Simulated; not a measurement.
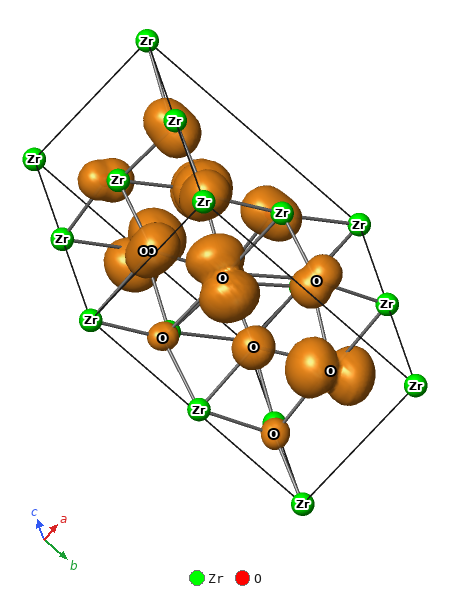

Figure 1: Zr₇O₁₆ (cell with a defect). Isosurface of the spin density at +0.03 e/Å³ (orange), seen at an oblique angle. Sticks mark near contacts.

Spin-polarised.

The calculation used DFT PBE, scalar-relativistic, plane waves, PAW.

Core electrons are frozen (PAW), and the valence fields are smoothed inside the atomic spheres.

Question: Which atoms carry the moments, and with what signs?

Answer: The largest spin moments sit on O: +0.7 μB (×4) in one cell of 23 atoms, with smaller moments on other sites: O (up to +0.16 μB): parallel main moments (a ferromagnetic arrangement) in this solution. The cell of the calculation (23 atoms) carries 4.0 μB of net spin moment.

Cost: the PBE relaxation behind this (23 atoms in its input) took 95 s (wall time) on 4 threads of Arm Neoverse V1, with a peak memory of 1.2 GiB. The host was shared with other jobs. The program was a development build.
